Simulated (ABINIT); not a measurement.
# Phonon calculation of W (part 2 of 2)

The same run, continued: W (Pbcm, 4 atoms in the cell); Kohn-Sham DFT of a periodic cell, LDA, PseudoDojo NC SR LDA v0.4.1 standard, no spin polarisation (ABINIT 10.8.3); cutoff 952.4 eV, 8×6×6 k-mesh, methfessel-paxton of 0.1 eV. The structure derives from a Materials Project entry.

Geometry of the input (Å; fractional positions):
```
2.8097  0.0000  0.0000
0.0000  4.8639  0.0000
0.0000  0.0000  4.9237
W  0.7932  0.9368  0.7500
W  0.2068  0.4368  0.7500
W  0.2068  0.0632  0.2500
W  0.7932  0.5632  0.2500
```

**The program's output, continued**
```
 ==>  initialize data related to q vector <==

 The list of irreducible perturbations for this q vector is:
    1)    idir= 1    ipert=   1
    2)    idir= 2    ipert=   1
    3)    idir= 3    ipert=   1

================================================================================

 The perturbation idir=   1  ipert=   2 is
 symmetric of a previously calculated perturbation.
 So, its SCF calculation is not needed.

 The perturbation idir=   2  ipert=   2 is
 symmetric of a previously calculated perturbation.
 So, its SCF calculation is not needed.

 The perturbation idir=   3  ipert=   2 is
 symmetric of a previously calculated perturbation.
 So, its SCF calculation is not needed.

 The perturbation idir=   1  ipert=   3 is
 symmetric of a previously calculated perturbation.
 So, its SCF calculation is not needed.

 The perturbation idir=   2  ipert=   3 is
 symmetric of a previously calculated perturbation.
 So, its SCF calculation is not needed.

 The perturbation idir=   3  ipert=   3 is
 symmetric of a previously calculated perturbation.
 So, its SCF calculation is not needed.

 The perturbation idir=   1  ipert=   4 is
 symmetric of a previously calculated perturbation.
 So, its SCF calculation is not needed.

 The perturbation idir=   2  ipert=   4 is
 symmetric of a previously calculated perturbation.
 So, its SCF calculation is not needed.

 The perturbation idir=   3  ipert=   4 is
 symmetric of a previously calculated perturbation.
 So, its SCF calculation is not needed.

--------------------------------------------------------------------------------
 Perturbation wavevector (in red.coord.)   0.000000  0.000000  0.000000
 Perturbation : displacement of atom   1   along direction   1
 Found     2 symmetries that leave the perturbation invariant.
 symkpt : the number of k-points, thanks to the symmetries,
 is reduced to   104 .

--------------------------------------------------------------------------------

--------------------------------------------------------------------------------

 dfpt_looppert : total number of electrons, from k and k+q
  fully or partially occupied states are    5.600000E+01 and    5.600000E+01.
 Initialisation of the first-order wave-functions :
  ireadwf=   0

--- !BeginCycle
iteration_state: {dtset: 2, }
solver: {iscf: 7, nstep: 80, nline: 4, wfoptalg: 0, }
tolerances: {tolvrs: 1.00E-10, }
...

     iter   2DEtotal(Ha)        deltaE(Ha) residm    vres2
-ETOT  1   1.5529976962841     -1.448E+03 2.227E+00 9.587E+02
 ETOT  2   1.7372883307819      1.843E-01 5.609E-01 4.301E+03
 ETOT  3  0.76395403295803     -9.733E-01 2.708E-02 3.587E+02
 ETOT  4  0.67234886057165     -9.161E-02 3.611E-02 7.984E+00
 ETOT  5  0.67087666767495     -1.472E-03 6.712E-03 3.048E+00
 ETOT  6  0.66990965059742     -9.670E-04 9.271E-03 1.789E-03
 ETOT  7  0.66990875461349     -8.960E-07 2.394E-03 7.796E-05
 ETOT  8  0.66990873732240     -1.729E-08 3.476E-03 1.917E-05
 ETOT  9  0.66990873670395     -6.185E-10 9.174E-04 1.846E-05
 ETOT 10  0.66990873210395     -4.600E-09 1.325E-03 4.099E-08
 ETOT 11  0.66990873209099     -1.296E-11 3.505E-04 2.752E-10
 ETOT 12  0.66990873210759      1.660E-11 5.052E-04 3.730E-11

 At SCF step   12       vres2   =  3.73E-11 < tolvrs=  1.00E-10 =>converged.
================================================================================

 ----iterations are completed or convergence reached----

 Mean square residual over all n,k,spin=   28.464E-08; max=  50.517E-05

 2DEtotal=    0.6699087321E+00 Ha. Also 2DEtotal=    0.182291452589E+02 eV
    (2DErelax=   -1.4486714426E+03 Ha. 2DEnonrelax=    1.4493413513E+03 Ha)
    (  non-var. 2DEtotal :    6.6990905089E-01 Ha)

--------------------------------------------------------------------------------
 Perturbation wavevector (in red.coord.)   0.000000  0.000000  0.000000
 Perturbation : displacement of atom   1   along direction   2
 Found     2 symmetries that leave the perturbation invariant.
 symkpt : the number of k-points, thanks to the symmetries,
 is reduced to   104 .

--------------------------------------------------------------------------------

--------------------------------------------------------------------------------

 dfpt_looppert : total number of electrons, from k and k+q
  fully or partially occupied states are    5.600000E+01 and    5.600000E+01.
 Initialisation of the first-order wave-functions :
  ireadwf=   0

--- !BeginCycle
iteration_state: {dtset: 2, }
solver: {iscf: 7, nstep: 80, nline: 4, wfoptalg: 0, }
tolerances: {tolvrs: 1.00E-10, }
...

     iter   2DEtotal(Ha)        deltaE(Ha) residm    vres2
-ETOT  1   18.735154004745     -4.886E+03 6.190E+00 4.105E+04
 ETOT  2   27.412581329273      8.677E+00 1.979E+00 6.188E+04
 ETOT  3   12.896703387927     -1.452E+01 1.630E-01 1.312E+04
 ETOT  4   7.8083457239719     -5.088E+00 1.024E-01 1.501E+01
 ETOT  5   7.8100258867945      1.680E-03 3.947E-02 2.706E+01
 ETOT  6   7.8035788453982     -6.447E-03 1.997E-02 1.630E-01
 ETOT  7   7.8035361261119     -4.272E-05 9.153E-03 2.146E-02
 ETOT  8   7.8035344573528     -1.669E-06 4.839E-03 1.435E-02
 ETOT  9   7.8035311768919     -3.280E-06 2.020E-03 2.999E-05
 ETOT 10   7.8035311678942     -8.998E-09 1.184E-03 2.120E-07
 ETOT 11   7.8035311678888     -5.457E-12 6.706E-04 8.655E-09
 ETOT 12   7.8035311679743      8.549E-11 2.923E-04 8.993E-09
 ETOT 13   7.8035311677760     -1.983E-10 2.503E-04 1.195E-09
 ETOT 14   7.8035311678678      9.186E-11 8.458E-05 3.514E-11

 At SCF step   14       vres2   =  3.51E-11 < tolvrs=  1.00E-10 =>converged.
================================================================================

 ----iterations are completed or convergence reached----

 Mean square residual over all n,k,spin=   15.801E-08; max=  84.585E-06

 2DEtotal=    0.7803531168E+01 Ha. Also 2DEtotal=    0.212344900691E+03 eV
    (2DErelax=   -4.8967400503E+03 Ha. 2DEnonrelax=    4.9045435815E+03 Ha)
    (  non-var. 2DEtotal :    7.8035325340E+00 Ha)

--------------------------------------------------------------------------------
 Perturbation wavevector (in red.coord.)   0.000000  0.000000  0.000000
 Perturbation : displacement of atom   1   along direction   3
 The set of symmetries contains only one element for this perturbation.
 symkpt : not enough symmetry to change the number of k points.

--------------------------------------------------------------------------------

--------------------------------------------------------------------------------

 dfpt_looppert : total number of electrons, from k and k+q
  fully or partially occupied states are    5.600000E+01 and    5.600000E+01.
 Initialisation of the first-order wave-functions :
  ireadwf=   0

--- !BeginCycle
iteration_state: {dtset: 2, }
solver: {iscf: 7, nstep: 80, nline: 4, wfoptalg: 0, }
tolerances: {tolvrs: 1.00E-10, }
...

     iter   2DEtotal(Ha)        deltaE(Ha) residm    vres2
-ETOT  1   14.824209971905     -5.042E+03 6.193E+00 2.127E+04
 ETOT  2   9.1421999648105     -5.682E+00 3.871E+00 1.680E+03
 ETOT  3   8.7558189616052     -3.864E-01 1.925E-01 2.419E+01
 ETOT  4   8.7507444596181     -5.075E-03 1.874E-01 2.575E+00
 ETOT  5   8.7504639069680     -2.806E-04 3.702E-02 1.662E+00
 ETOT  6   8.7499323264078     -5.316E-04 3.124E-02 2.272E-02
 ETOT  7   8.7499314250549     -9.014E-07 7.491E-03 2.152E-02
 ETOT  8   8.7499257309887     -5.694E-06 8.925E-03 2.306E-05
 ETOT  9   8.7499257292779     -1.711E-09 2.300E-03 2.501E-05
 ETOT 10   8.7499257253953     -3.883E-09 2.864E-03 7.722E-06
 ETOT 11   8.7499257236163     -1.779E-09 7.558E-04 3.499E-09
 ETOT 12   8.7499257235963     -2.001E-11 9.292E-04 7.960E-11

 At SCF step   12       vres2   =  7.96E-11 < tolvrs=  1.00E-10 =>converged.
================================================================================

 ----iterations are completed or convergence reached----

 Mean square residual over all n,k,spin=   38.256E-08; max=  92.920E-05

 2DEtotal=    0.8749925724E+01 Ha. Also 2DEtotal=    0.238097608488E+03 eV
    (2DErelax=   -5.0475885535E+03 Ha. 2DEnonrelax=    5.0563384793E+03 Ha)
    (  non-var. 2DEtotal :    8.7499299422E+00 Ha)

================================================================================

 ---- first-order wavefunction calculations are completed ----

 ==> Compute Derivative Database <==

  Dynamical matrix, in cartesian coordinates,
   if specified in the inputs, asr has been imposed
     j1       j2             matrix element
  dir pert dir pert     real part    imaginary part

   1    1   1    1         0.0237693033        -0.0000000000
   1    1   2    1         0.0091476722         0.0000000000
   1    1   1    2         0.0052756478         0.0000000000
   1    1   2    2         0.0005277607        -0.0000000000
   1    1   1    3        -0.0105470856        -0.0000000000
   1    1   2    3        -0.0091474358        -0.0000000000
   1    1   1    4        -0.0184978654         0.0000000000
   1    1   2    4        -0.0005279972         0.0000000000

   2    1   1    1         0.0091469237         0.0000000000
   2    1   2    1         0.0923736935        -0.0000000000
   2    1   1    2        -0.0005277607        -0.0000000000
   2    1   2    2        -0.1022838229        -0.0000000000
   2    1   1    3        -0.0091471601        -0.0000000000
   2    1   2    3         0.0168640030         0.0000000000
   2    1   1    4         0.0005279972         0.0000000000
   2    1   2    4        -0.0069538737        -0.0000000000

   3    1   3    1         0.1010711189         0.0000000000
   3    1   3    2         0.0143038629        -0.0000000000
   3    1   3    3        -0.0744625963        -0.0000000000
   3    1   3    4        -0.0409123855        -0.0000000000

   1    2   1    1         0.0052756478        -0.0000000000
   1    2   2    1        -0.0005277607         0.0000000000
   1    2   1    2         0.0237693033         0.0000000000
   1    2   2    2        -0.0091476722         0.0000000000
   1    2   1    3        -0.0184978654         0.0000000000
   1    2   2    3         0.0005279972        -0.0000000000
   1    2   1    4        -0.0105470856        -0.0000000000
   1    2   2    4         0.0091474358        -0.0000000000

   2    2   1    1         0.0005277607         0.0000000000
   2    2   2    1        -0.1022838229         0.0000000000
   2    2   1    2        -0.0091469237         0.0000000000
   2    2   2    2         0.0923736935         0.0000000000
   2    2   1    3        -0.0005279972        -0.0000000000
   2    2   2    3        -0.0069538737         0.0000000000
   2    2   1    4         0.0091471601        -0.0000000000
   2    2   2    4         0.0168640030        -0.0000000000

   3    2   3    1         0.0143038629         0.0000000000
   3    2   3    2         0.1010711189        -0.0000000000
   3    2   3    3        -0.0409123855         0.0000000000
   3    2   3    4        -0.0744625963         0.0000000000

   1    3   1    1        -0.0105470856         0.0000000000
   1    3   2    1        -0.0091474358         0.0000000000
   1    3   1    2        -0.0184978654        -0.0000000000
   1    3   2    2        -0.0005279972         0.0000000000
   1    3   1    3         0.0237693033        -0.0000000000
   1    3   2    3         0.0091476722        -0.0000000000
   1    3   1    4         0.0052756478         0.0000000000
   1    3   2    4         0.0005277607         0.0000000000

   2    3   1    1        -0.0091471601         0.0000000000
   2    3   2    1         0.0168640030        -0.0000000000
   2    3   1    2         0.0005279972         0.0000000000
   2    3   2    2        -0.0069538737        -0.0000000000
   2    3   1    3         0.0091469237        -0.0000000000
   2    3   2    3         0.0923736935         0.0000000000
   2    3   1    4        -0.0005277607         0.0000000000
   2    3   2    4        -0.1022838229        -0.0000000000

   3    3   3    1        -0.0744625963         0.0000000000
   3    3   3    2        -0.0409123855        -0.0000000000
   3    3   3    3         0.1010711189         0.0000000000
   3    3   3    4         0.0143038629         0.0000000000

   1    4   1    1        -0.0184978654        -0.0000000000
   1    4   2    1         0.0005279972        -0.0000000000
   1    4   1    2        -0.0105470856         0.0000000000
   1    4   2    2         0.0091474358         0.0000000000
   1    4   1    3         0.0052756478        -0.0000000000
   1    4   2    3        -0.0005277607        -0.0000000000
   1    4   1    4         0.0237693033         0.0000000000
   1    4   2    4        -0.0091476722        -0.0000000000

   2    4   1    1        -0.0005279972        -0.0000000000
   2    4   2    1        -0.0069538737         0.0000000000
   2    4   1    2         0.0091471601         0.0000000000
   2    4   2    2         0.0168640030         0.0000000000
   2    4   1    3         0.0005277607        -0.0000000000
   2    4   2    3        -0.1022838229         0.0000000000
   2    4   1    4        -0.0091469237        -0.0000000000
   2    4   2    4         0.0923736935        -0.0000000000

   3    4   3    1        -0.0409123855         0.0000000000
   3    4   3    2        -0.0744625963        -0.0000000000
   3    4   3    3         0.0143038629        -0.0000000000
   3    4   3    4         0.1010711189         0.0000000000

  Phonon wavevector (reduced coordinates) :  0.00000  0.00000  0.00000
 Phonon energies in Hartree :
  -2.953455E-04  0.000000E+00  0.000000E+00  0.000000E+00  2.440218E-04
   2.809023E-04  3.984864E-04  4.069919E-04  5.991733E-04  7.193385E-04
   8.074012E-04  8.297723E-04
 Phonon frequencies in cm-1    :
  -6.482083E+01  0.000000E+00  0.000000E+00  0.000000E+00  5.355661E+01
   6.165093E+01  8.745766E+01  8.932439E+01  1.315033E+02  1.578766E+02
   1.772041E+02  1.821140E+02

== END DATASET(S) ==============================================================
================================================================================

 -outvars: echo values of variables after computation  --------
            acell      1.0000000000E+00  1.0000000000E+00  1.0000000000E+00 Bohr
           etotal1    -3.0361533542E+02
           etotal2     8.7499257236E+00
            fcart1     1.8483339435E-03  1.5126302988E-03 -3.6032911418E-31
                      -1.8483339435E-03  1.5126302988E-03  4.0272077468E-31
                      -1.8483339435E-03 -1.5126302988E-03  3.1793745369E-31
                       1.8483339435E-03 -1.5126302988E-03 -3.6032911418E-31
            fcart2     0.0000000000E+00  0.0000000000E+00  0.0000000000E+00
                       0.0000000000E+00  0.0000000000E+00  0.0000000000E+00
                       0.0000000000E+00  0.0000000000E+00  0.0000000000E+00
                       0.0000000000E+00  0.0000000000E+00  0.0000000000E+00
            rprim      5.3094916828E+00  0.0000000000E+00  0.0000000000E+00
                       0.0000000000E+00  9.1913822058E+00  0.0000000000E+00
                       0.0000000000E+00  0.0000000000E+00  9.3044350712E+00
           strten1     5.6149060053E-04  5.7853565154E-04  5.4938477414E-04
                       0.0000000000E+00  0.0000000000E+00  0.0000000000E+00
           strten2     0.0000000000E+00  0.0000000000E+00  0.0000000000E+00
                       0.0000000000E+00  0.0000000000E+00  0.0000000000E+00
           xangst      2.2285452264E+00  4.5566825593E+00  3.6927712475E+00
                       5.8111677175E-01  2.1247475610E+00  3.6927712475E+00
                       5.8111677175E-01  3.0718743738E-01  1.2309237492E+00
                       2.2285452264E+00  2.7391224357E+00  1.2309237492E+00
             xred      7.9317200000E-01  9.3684300000E-01  7.5000000000E-01
                       2.0682800000E-01  4.3684300000E-01  7.5000000000E-01
                       2.0682800000E-01  6.3157000000E-02  2.5000000000E-01
                       7.9317200000E-01  5.6315700000E-01  2.5000000000E-01
 Calculation completed.
```

**File anaddb.abo**
```
.Version 10.8.3 of ANADDB
================================================================================

 -outvars_anaddb: echo values of input variables ----------------------

 Miscellaneous information :
         asr         1
      chneut         0
 First list of wavevector (reduced coord.) :
       nph1l         1
       qph1l
                     0.00000000E+00  0.00000000E+00  0.00000000E+00    1.000E+00

================================================================================

 read the DDB information and perform some checks

  ==== Info on the Cryst% object ====
 Real(R)+Recip(G) space primitive vectors, cartesian coordinates (Bohr,Bohr^-1):
 R(1)=  5.3094917  0.0000000  0.0000000  G(1)=  0.1883419  0.0000000  0.0000000
 R(2)=  0.0000000  9.1913822  0.0000000  G(2)=  0.0000000  0.1087976  0.0000000
 R(3)=  0.0000000  0.0000000  9.3044351  G(3)=  0.0000000  0.0000000  0.1074756
 Unit cell volume ucvol=  4.5407102E+02 bohr^3
 Angles (23,13,12)=  9.00000000E+01  9.00000000E+01  9.00000000E+01 degrees
 Time-reversal symmetry is present
 Reduced atomic positions [iatom, xred, symbol]:
    1)    0.7931720  0.9368430  0.7500000   W
    2)    0.2068280  0.4368430  0.7500000   W
    3)    0.2068280  0.0631570  0.2500000   W
    4)    0.7931720  0.5631570  0.2500000   W

 DDB file with 3 blocks has been read.

================================================================================

 Treat the first list of vectors

  Phonon wavevector (reduced coordinates) :  0.00000  0.00000  0.00000
 Phonon energies in Hartree :
  -2.953455E-04  0.000000E+00  0.000000E+00  0.000000E+00  2.440218E-04
   2.809023E-04  3.984864E-04  4.069919E-04  5.991733E-04  7.193385E-04
   8.074012E-04  8.297723E-04
 Phonon frequencies in cm-1    :
  -6.482083E+01  0.000000E+00  0.000000E+00  0.000000E+00  5.355661E+01
   6.165093E+01  8.745766E+01  8.932439E+01  1.315033E+02  1.578766E+02
   1.772041E+02  1.821140E+02

 Analysis of degeneracies and characters (maximum tolerance=1.00E-06 a.u.)
 For each vibration mode, or group of modes if degenerate,
 the characters are given for each symmetry operation (see the list in the log file).
 Symmetry characters of vibration mode #   1
  1.0  1.0  1.0  1.0  1.0  1.0  1.0  1.0
 Symmetry characters of vibration mode #   2
       degenerate with vibration modes #   3 to    4
  3.0 -3.0 -1.0  1.0 -1.0  1.0 -1.0  1.0
 Symmetry characters of vibration mode #   5
  1.0  1.0  1.0  1.0  1.0  1.0  1.0  1.0
 Symmetry characters of vibration mode #   6
  1.0 -1.0  1.0 -1.0 -1.0  1.0 -1.0  1.0
 Symmetry characters of vibration mode #   7
  1.0 -1.0  1.0 -1.0  1.0 -1.0  1.0 -1.0
 Symmetry characters of vibration mode #   8
  1.0  1.0 -1.0 -1.0  1.0  1.0 -1.0 -1.0
 Symmetry characters of vibration mode #   9
  1.0  1.0  1.0  1.0 -1.0 -1.0 -1.0 -1.0
 Symmetry characters of vibration mode #  10
  1.0  1.0 -1.0 -1.0  1.0  1.0 -1.0 -1.0
 Symmetry characters of vibration mode #  11
  1.0 -1.0 -1.0  1.0 -1.0  1.0  1.0 -1.0
 Symmetry characters of vibration mode #  12
  1.0  1.0 -1.0 -1.0 -1.0 -1.0  1.0  1.0

================================================================================

 anaddb : the run completed successfully.
```

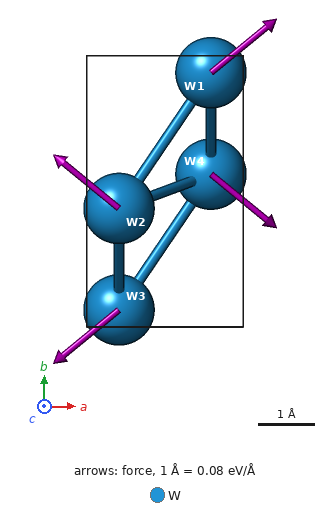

**Figure 1.** Forces on the atoms as pink arrows (ball-and-stick view of the cell of the calculation, along the c axis; atoms are numbered from 1 in the order of the input). The largest act on all 4 W atoms (0.12 eV/Å). The geometry is not a stationary point of this energy.

**Results in brief**

```json
{"quantity": "outcome", "value": "converged"}
{"quantity": "space group (tolerance 0.01 Å)", "value": "Pbcm (57)"}
{"quantity": "electrons treated", "value": "56"}
{"quantity": "free energy", "value": "−8261.7942 eV"}
{"quantity": "Fermi energy", "value": "17.710 eV"}
{"quantity": "gap on the k-point mesh", "value": "none (metallic)"}
{"quantity": "pressure", "value": "−16.57 GPa"}
{"quantity": "largest force (length of the vector)", "value": "0.123 eV/Å"}
{"quantity": "hardware", "value": "4 threads of Arm Neoverse V2, 112 GiB of memory available, shared host"}
{"quantity": "wall time", "value": "15 min (CPU time 58 min)"}
{"quantity": "peak memory", "value": "1.5 GiB"}
```

**Notes**

Points of doubt noted for this run: atoms not at rest; k mesh coarse for metal response. Spin–orbit coupling is left out, which matters for W. The cell is under a tension of 16.6 GPa at this level, so it is not at its volume of zero pressure.
